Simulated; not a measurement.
**Geometry relaxation of Ti$_{10}$O$_{19}$F (part 5 of 5)**

Ti$_{10}$O$_{19}$F (defect cell, 30 atoms in the cell); DFT PBE+U, scalar-relativistic, plane waves, PAW, Ueff = 4 eV on Ti d, spin-polarised; cutoff 420 eV, 2×2×2 k-mesh, Gaussian smearing of 0.01 eV, collinear spins. The structure derives from a Materials Project entry. It belongs to a series of runs on one base structure; here: F on a O site (e), charge +0, atoms relaxed at the host's cell.

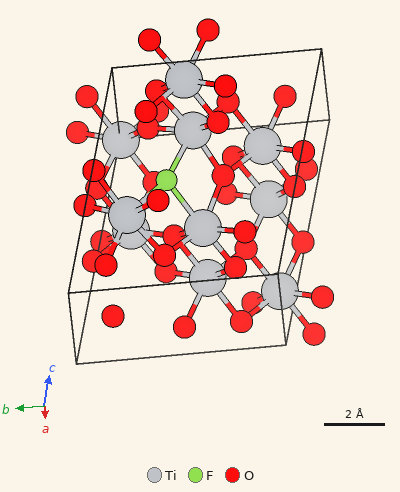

Figure 1. The geometry at step 8 of the log (ball-and-stick view of the cell of the calculation, seen at an oblique angle; bonded neighbours outside the cell are drawn too).

Trajectory as extended XYZ, continued:
```
30
Lattice="1.9090 5.7270 -4.8876 -5.7270 1.9090 4.8876 5.7270 -1.9090 4.8876" Properties=species:S:1:pos:R:3:forces:R:3 step=6 energy=-36595.31820
Ti    1.8856    5.6869   -4.9239    0.0210  -0.0057   0.0275
Ti   -2.0160    1.9203    4.9180    0.0276  -0.0051  -0.0096
Ti    0.0621    3.8594    0.0109   -0.0200  -0.0329  -0.0372
Ti    2.0630    1.8953    4.8905   -0.0067   0.0107   0.0326
Ti    3.8325    3.8207    0.0017   -0.0112   0.0181  -0.0239
Ti   -0.0235    1.8918    2.3319   -0.0237   0.0476  -0.0034
Ti    3.8247    1.9137    2.4181   -0.0174   0.0236   0.0111
Ti   -0.0064    5.7276    2.4311    0.0105   0.0269  -0.0239
Ti    1.9081    3.8072   -2.4542    0.0253   0.0118   0.0002
Ti    1.9104   -0.0008    7.3238   -0.0106   0.0054   0.0348
F     0.0373    1.8931    4.5388   -0.0085   0.0002  -0.0072
O     3.8515    1.9170    4.4785    0.0001   0.0016  -0.0062
O     5.7200    3.8210   -0.4384    0.0084   0.0006  -0.0077
O     1.9205    3.8101   -0.4456    0.0046  -0.0045  -0.0027
O    -3.8922    1.9111    4.3973   -0.0135   0.0044   0.0092
O     1.9256    5.7045   -2.8992    0.0026  -0.0158  -0.0035
O     3.8005    0.0123    2.0547   -0.0140  -0.0255  -0.0002
O     0.0254    3.7982    2.0232    0.0024  -0.0393   0.0257
O    -3.7922    3.8216    2.0058   -0.0014   0.0221  -0.0215
O     3.8108    3.8478    2.0303   -0.0055  -0.0146  -0.0007
O    -0.0063    1.8962    0.4398   -0.0006   0.0167  -0.0028
O     3.8280    1.9791    0.4821    0.0167  -0.0210   0.0005
O     0.0231    5.6730    0.4611    0.0007   0.0317   0.0205
O     1.8869    3.8008    5.3033   -0.0007  -0.0401   0.0038
O     1.9110    0.0138    5.3105   -0.0036   0.0058  -0.0170
O     1.8856    1.9070    2.9261   -0.0019  -0.0074   0.0112
O     5.7263    1.9168    2.8818    0.0271   0.0060   0.0103
O    -0.0223    0.0103    7.7357   -0.0076  -0.0039  -0.0295
O    -1.9126    5.7149    2.8734   -0.0291  -0.0092   0.0113
O    -1.8691    1.9039    2.8626    0.0290  -0.0081  -0.0017
30
Lattice="1.9090 5.7270 -4.8876 -5.7270 1.9090 4.8876 5.7270 -1.9090 4.8876" Properties=species:S:1:pos:R:3:forces:R:3 step=8 energy=-36595.31946
Ti    1.8864    5.6849   -4.9189    0.0013   0.0085   0.0016
Ti   -2.0128    1.9193    4.9163   -0.0028   0.0071   0.0013
Ti    0.0610    3.8569    0.0060   -0.0008  -0.0047  -0.0125
Ti    2.0617    1.8941    4.8925    0.0011  -0.0064   0.0149
Ti    3.8332    3.8206   -0.0004   -0.0017  -0.0047   0.0048
Ti   -0.0252    1.9001    2.3309   -0.0059  -0.0105   0.0037
Ti    3.8212    1.9160    2.4189    0.0016   0.0161  -0.0063
Ti   -0.0042    5.7313    2.4288    0.0066   0.0123   0.0052
Ti    1.9111    3.8090   -2.4544   -0.0003   0.0056   0.0094
Ti    1.9062   -0.0005    7.3260    0.0001   0.0030   0.0054
F     0.0375    1.8962    4.5394    0.0007  -0.0053  -0.0071
O     3.8509    1.9157    4.4783   -0.0034   0.0037  -0.0042
O     5.7221    3.8216   -0.4394   -0.0009   0.0017  -0.0045
O     1.9208    3.8032   -0.4455    0.0084   0.0090   0.0052
O    -3.8926    1.9095    4.3991   -0.0045   0.0091  -0.0065
O     1.9276    5.7039   -2.9014    0.0010   0.0069  -0.0049
O     3.7958    0.0114    2.0550    0.0009  -0.0037   0.0017
O     0.0259    3.7970    2.0253   -0.0011   0.0034   0.0081
O    -3.7930    3.8218    2.0049    0.0022  -0.0057  -0.0046
O     3.8065    3.8475    2.0306   -0.0002  -0.0108   0.0011
O    -0.0075    1.8982    0.4386   -0.0010   0.0010   0.0004
O     3.8360    1.9773    0.4830   -0.0002   0.0077   0.0010
O     0.0248    5.6732    0.4619    0.0023  -0.0100   0.0088
O     1.8881    3.7987    5.3040   -0.0030  -0.0136  -0.0099
O     1.9082    0.0126    5.3097    0.0029   0.0015  -0.0027
O     1.8846    1.9055    2.9275    0.0062   0.0018  -0.0017
O     5.7278    1.9214    2.8833   -0.0126  -0.0065  -0.0017
O    -0.0219    0.0127    7.7326   -0.0071  -0.0069  -0.0021
O    -1.9138    5.7135    2.8747    0.0112  -0.0061  -0.0015
O    -1.8680    1.9022    2.8627   -0.0011  -0.0034  -0.0024
30
Lattice="1.9090 5.7270 -4.8876 -5.7270 1.9090 4.8876 5.7270 -1.9090 4.8876" Properties=species:S:1:pos:R:3:forces:R:3 step=9 energy=-36595.31956
Ti    1.8862    5.6853   -4.9188   -0.0019  -0.0065   0.0004
Ti   -2.0130    1.9199    4.9162    0.0006  -0.0020   0.0086
Ti    0.0609    3.8568    0.0055   -0.0067   0.0022   0.0070
Ti    2.0615    1.8930    4.8930    0.0054   0.0061  -0.0040
Ti    3.8337    3.8208   -0.0003   -0.0022  -0.0030  -0.0045
Ti   -0.0258    1.8999    2.3310    0.0084   0.0166   0.0077
Ti    3.8209    1.9172    2.4184   -0.0096   0.0033   0.0106
Ti   -0.0035    5.7325    2.4292   -0.0031  -0.0022  -0.0076
Ti    1.9116    3.8094   -2.4543    0.0034  -0.0042   0.0030
Ti    1.9057   -0.0007    7.3263    0.0017   0.0044   0.0011
F     0.0373    1.8943    4.5391   -0.0017  -0.0055  -0.0064
O     3.8504    1.9161    4.4780    0.0090   0.0030  -0.0008
O     5.7224    3.8224   -0.4395    0.0043   0.0024   0.0057
O     1.9215    3.8046   -0.4451   -0.0038   0.0047  -0.0063
O    -3.8930    1.9116    4.3987   -0.0013   0.0048  -0.0020
O     1.9279    5.7039   -2.9024    0.0014  -0.0081  -0.0014
O     3.7956    0.0118    2.0550    0.0013  -0.0030  -0.0056
O     0.0256    3.7969    2.0266   -0.0015  -0.0062  -0.0045
O    -3.7925    3.8213    2.0046   -0.0005   0.0015   0.0082
O     3.8062    3.8470    2.0309    0.0002   0.0035   0.0020
O    -0.0081    1.8987    0.4386    0.0004  -0.0022  -0.0025
O     3.8366    1.9780    0.4830   -0.0011  -0.0064  -0.0066
O     0.0250    5.6729    0.4630   -0.0011  -0.0019  -0.0051
O     1.8875    3.7973    5.3031   -0.0023   0.0159   0.0035
O     1.9090    0.0122    5.3096    0.0009  -0.0033   0.0039
O     1.8849    1.9054    2.9274   -0.0030  -0.0007  -0.0048
O     5.7271    1.9210    2.8833    0.0128  -0.0044   0.0005
O    -0.0223    0.0122    7.7321    0.0106  -0.0044   0.0020
O    -1.9126    5.7128    2.8750   -0.0167  -0.0023  -0.0028
O    -1.8684    1.9007    2.8626   -0.0037  -0.0021   0.0007
```

Results in brief:

```json
{"quantity": "outcome", "value": "converged"}
{"quantity": "electrons treated", "value": "241"}
{"quantity": "free energy", "value": "−36595.3196 eV"}
{"quantity": "Fermi energy", "value": "9.309 eV"}
{"quantity": "gap on the k-point mesh", "value": "1.14 eV"}
{"quantity": "net moment of the cell", "value": "1.00 μB"}
{"quantity": "integrated absolute moment", "value": "1.16 μB"}
{"quantity": "final volume", "value": "356.23 Å³"}
{"quantity": "largest force (length of the vector) at the end", "value": "0.020 eV/Å"}
{"quantity": "hardware", "value": "4 threads of Intel Xeon @ 2.50GHz (Skylake/Cascade Lake), 64 GiB of memory available, shared host"}
{"quantity": "wall time", "value": "10 min (CPU time 32 min)"}
{"quantity": "peak memory", "value": "1.7 GiB"}
```

Remarks:

The electronic state found may not be the lowest one.
